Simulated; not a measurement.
System: a (110) slab cut from W (Fm-3m), 6 atoms in the cell. Starting structure of the relaxation:

```cif
data_structure
_symmetry_space_group_name_H-M 'P 1'
_symmetry_Int_Tables_number 1
_cell_length_a 2.8406
_cell_length_b 4.0172
_cell_length_c 24.1014
_cell_angle_alpha 90.000
_cell_angle_beta 90.000
_cell_angle_gamma 90.000
_cell_volume 275.02
loop_
_atom_site_label
_atom_site_type_symbol
_atom_site_fract_x
_atom_site_fract_y
_atom_site_fract_z
_atom_site_occupancy
W1 W 0.50000 0.50000 0.35268 1
W2 W 0.00000 0.00000 0.41161 1
W3 W 0.50000 0.50000 0.47054 1
W4 W 0.00000 0.00000 0.52946 1
W5 W 0.50000 0.50000 0.58839 1
W6 W 0.00000 0.00000 0.64732 1
```

Method: DFT r2SCAN, scalar-relativistic, plane waves, PAW, no spin polarisation, 10×7×1 k mesh, 500 eV cutoff, Gaussian smearing of 0.1 eV.

What does the potential across the slab give for the work function?

The work function is 4.31 eV at the right face and 4.15 eV at the left. The vacuum levels differ by 0.17 eV, so the slab carries a dipole along its normal. Some atoms were held fixed in the relaxation, which can itself make the faces differ. The outermost atoms are 6.7 Å apart, which leaves 17.4 Å of vacuum in a cell 24.1 Å high.

Spin-orbit coupling is left out, which matters for W.

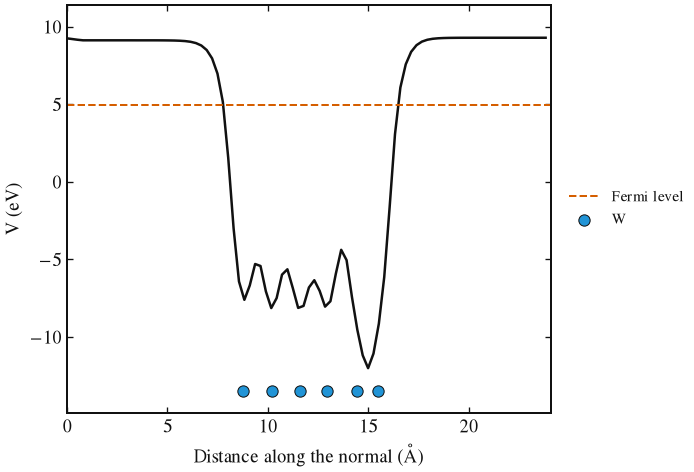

Plane-averaged electrostatic potential energy of an electron across the slab; circles at the bottom mark the heights of the atoms (positions after relaxation).

A run of the r2SCAN relaxation behind this (6 atoms in its input) took 3.1 min of wall time on 2 threads of Intel Xeon 6975P-C (Granite Rapids), with a peak memory of 1.2 GiB. Command: `dft run input.yaml --threads 2 --pin off --max-ram 5120MiB --backend cpu --events-out ev --progress --plain --runs-dir out`. The host was shared with other jobs. The program was a development build.
